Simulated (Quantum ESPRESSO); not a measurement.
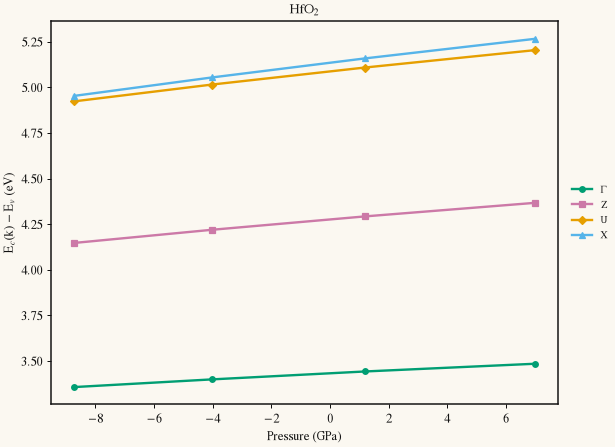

Lowest conduction level at each named k point, counted from the valence-band top at Γ. In reduced coordinates of the cell that was run, Z is (0, 0, −0.5), U is (0, −0.5, −0.5) and X is (0, −0.5, 0).

System: HfO2, space group Pnma, 12 atoms in the cell. The cell is scaled at fixed shape and fractional positions. At 10.24 Å³/atom, a = 5.59 Å, b = 3.36 Å, c = 6.55 Å, α = 90.00°, β = 90.00°, γ = 90.00°. Quantum ESPRESSO 7.5; PBE, SSSP 1.3 efficiency PBE, no spin polarisation, no spin-orbit coupling, 5×8×4 k mesh, 816 eV cutoff, Fermi-Dirac smearing of 0.05 eV.

### How does each level move from −8.7 GPa to 7.0 GPa?

Γ rises by 0.13 eV, Z rises by 0.22 eV, U rises by 0.28 eV and X rises by 0.32 eV.

### Which of these conduction levels is lowest, and does that change?

The lowest is the one at Γ, over the whole range, so among these points the gap stays direct.

### What are the pressure coefficients?

Straight lines through the points have slopes of +8 at Γ, +14 at Z, +18 at U and +20 at X (meV per GPa).

The values:
| pressure | Γ (eV) | Z (eV) | U (eV) | X (eV) | volume (Å³/atom) |
| --- | --- | --- | --- | --- | --- |
| −8.7 GPa | 3.36 | 4.15 | 4.92 | 4.95 | 10.44 |
| −4.0 GPa | 3.40 | 4.22 | 5.02 | 5.05 | 10.24 |
| 1.2 GPa | 3.44 | 4.29 | 5.11 | 5.16 | 10.04 |
| 7.0 GPa | 3.49 | 4.37 | 5.20 | 5.27 | 9.84 |

Spin-orbit coupling is left out, which matters for Hf. LDA, GGA and most meta-GGA functionals understate gaps. The usual form of HfO2 is monoclinic. A mesh with an odd division misses points of the zone boundary, where a smaller gap can lie.

Run times: 4 timed runs behind this (PBE single point; inputs of 12 atoms) took 3.9 to 4.4 min of wall time each, on 2 MPI ranks of Arm Neoverse V2. Launch command of the longest: `OMP_NUM_THREADS=1 mpirun -n 2 pw.x -nk 2 -in pw.in > pw.out`. The hosts were shared with other jobs.
